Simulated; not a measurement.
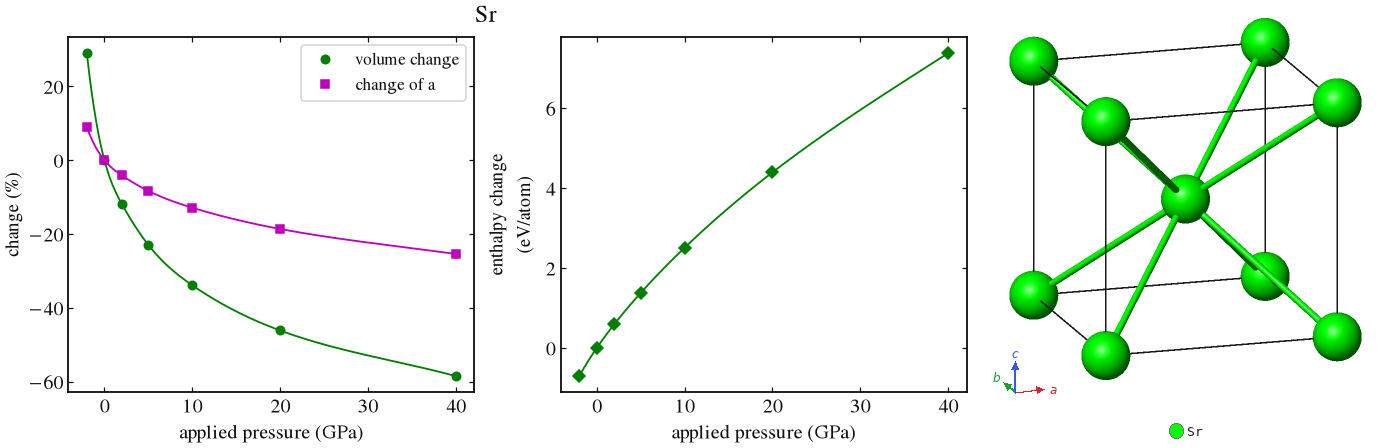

Computed with an electronic-structure code: volume, enthalpy and cell of a crystal along a series of hydrostatic pressures at zero temperature, keeping its symmetry; changes are against the given cell; the k mesh follows the cell and the gap; plane waves with PAW datasets, Γ-centred k mesh; energies extrapolated to zero smearing. Level: PBEsol, no spin polarisation.

wave cutoff 420 eV; occupations Gaussian; k mesh at zero pressure 12×12×12; smearing width at zero pressure 0.1 eV.

Cell as given: a = 4.044 Å, b = 4.044 Å, c = 4.044 Å, α = 109.47°, β = 109.47°, γ = 109.47°; 1 atom.

Volume change, change of a and enthalpy change against applied pressure for Sr, space group Im-3m (No. 229). The conventional cell is drawn beside the plot.

The change of b equals the change of a; the change of c equals the change of a.

The volume change falls from 29.00 % at applied pressure −2 GPa to −58.50 % at 40 GPa. The change of a falls from 8.86 % at applied pressure −2 GPa to −25.41 % at 40 GPa. The enthalpy change rises from −0.71 eV/atom at applied pressure −2 GPa to 7.38 eV/atom at 40 GPa. The solid is metallic at every point.

One of the inputs:
```
crystal:
  lattice:
    - [-2.1792109752, 2.1792109752, 2.1792109752]
    - [2.1792109752, -2.1792109752, 2.1792109752]
    - [2.1792109752, 2.1792109752, -2.1792109752]
  atoms:
    - { symbol: Sr, position: [0.0, 0.0, 0.0] }
basis:
  ecutwfc: 420
kpoints:
  mp_grid: { grid: [14, 14, 14] }
hamiltonian:
  xc: pbesol
scf:
  occupations: { method: gaussian, width: 0.1 }
output:
  forces: true
  stress: true
  eigenvalues: true
relax:
  adjacent_minimum: "off"
  f_tol: 0.008
  max_steps: 50
  cell: { stress_tol: 0.08, p_target: 5.0 }
```

Command:
```bash
dft run input.yaml --threads 1 --pin off --max-ram 2560MiB --backend cpu --events-out ev --progress --plain --runs-dir out
```

Cost: 7 timed runs behind this needed 3.1 to 6.8 s of wall time each (median 5.8 s), on one thread of Intel Xeon 6975P-C (Granite Rapids). Of these: PBEsol cell relaxation, 3.1 s. The hosts were shared, so the times are rough. The program was a development build.
